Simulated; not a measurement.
# Ir: single-point calculation

The run: single-point calculation of Ir (1 atom in the cell). Method and program: DFT, r2SCAN, plane waves, PAW.

The structure derives from an entry of the Crystallography Open Database.

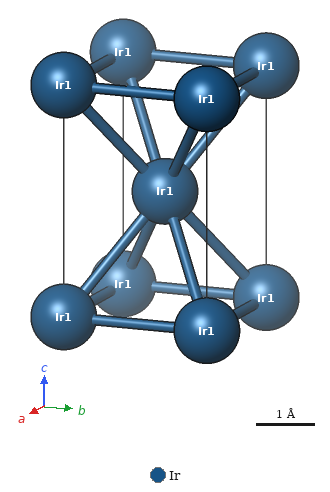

*The structure (ball-and-stick view of the cell 2 times as large as that of the calculation, set on its symmetry axes, seen slightly off an axis; atoms are numbered from 1 in the order of the input).*

Near neighbours in the crystal (not all of them lie inside the picture): Ir has 12 Ir at 2.71 to 2.84 Å.

**Input file**
```yaml
crystal:
  lattice:
    - [0.0, 1.9197, 2.08767375]
    - [1.9197, 0.0, 2.08767375]
    - [1.9197, 1.9197, 0.0]
  atoms:
    - { symbol: Ir, position: [0.0, 0.0, 0.0] }
basis:
  ecutwfc: 500
kpoints:
  mp_grid: { grid: [22, 22, 22] }
hamiltonian:
  xc: r2scan
scf:
  occupations: { method: gaussian, width: 0.15 }
  mixing_beta: 400
  max_iter: 80
output:
  forces: true
  eigenvalues: true
  stress: true
```

Run on 1 thread of AMD EPYC (Zen 3), 32 GiB of memory available, shared host.

Launched with:
```bash
dft run input.yaml --threads 1 --pin off --max-ram 2560MiB --backend cpu --events-out ev --progress --plain --runs-dir out
```

**Log**
```
Error: YAML parse error: error: line 16 column 3: unknown field `mixing_beta`, expected one of max_iter, algorithm, n_extra_bands, self_checks, convergence, lower_state_search, omitted_lower_state_checks, lower_solution_reach, mixing, occupations, eigensolver, initial_density, exx
  --> <input>:16:3
   |
14 | scf:
15 |   occupations: { method: gaussian, width: 0.15 }
16 |   mixing_beta: 400
   |   ^ unknown field `mixing_beta`, expected one of max_iter, algorithm, n_extra_bands, self_checks, convergence, lower_state_search, omitted_lower_state_checks, lower_solution_reach, mixing, occupations, eigensolver, initial_density, exx
17 |   max_iter: 80
18 | output:
   |
```

**What the run reported**

| quantity | value |
| --- | --- |
| outcome | refused by the program |
| space group (tolerance 0.01 Å) | I4/mmm (139) |

**Diagnosis**

The input was spoiled on purpose: a keyword of another program (`scf.mixing_beta`). The program refused the input: “YAML parse error: error: line 16 column 3: unknown field `mixing_beta`, expected one of max_iter, algorithm, n_extra_bands, self_checks, convergence, lower_state_search, omitted_lower_state_checks, lower_solution_reach, mixing, occupations, eigensolver, initial_density, exx --> <input>:16:3 | 14 | scf: 15 | …”

Timing: the run behind this lasted 0.04 s of wall time on one thread of AMD EPYC 7R43 (Zen 3). The machine was shared with other jobs. The program was a development build.
